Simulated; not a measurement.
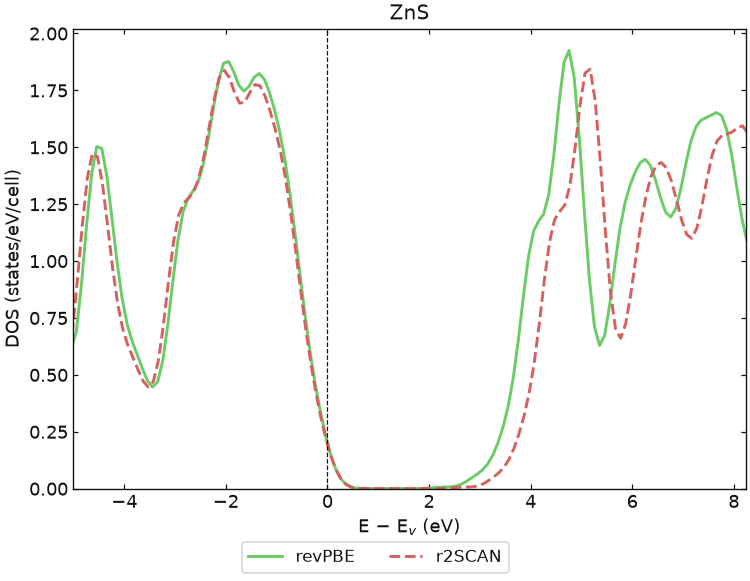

Total densities of states of zincblende ZnS, space group F-43m (No. 216), 2 atoms in the primitive cell (cubic a = 5.404 Å), by two methods on the same cell. The DOS curves are built from the levels of the k mesh with Gaussians 0.55 eV wide, which also blur the band edges; ripples of that width can come from the mesh. Each is counted from its own valence-band top.

Question: What changes from one method to the other?

Answer: revPBE gives a gap of 2.23 eV and r2SCAN gives a gap of 2.66 eV.

Settings. revPBE: built-in PAW, no spin polarisation, no spin-orbit coupling, 9×9×9 k mesh, 420 eV cutoff, Fermi-Dirac smearing of 0.05 eV. r2SCAN: built-in PAW, no spin polarisation, no spin-orbit coupling, 9×9×9 k mesh, 500 eV cutoff, Fermi-Dirac smearing of 0.05 eV.

Gaps are the smallest over all k points computed. The PAW data sets were made with another functional. LDA, GGA and most meta-GGA functionals understate gaps.

Wall time of the runs with 2 atoms in the input: revPBE band structure, 2.1 s on 2 threads of Intel Xeon Platinum 8488C (Sapphire Rapids); r2SCAN band structure, 7.8 s on 2 threads of Intel Xeon at 2.7 GHz. The times give a sense of scale, and aren't a controlled comparison. The hosts were shared, and the program was a development build.
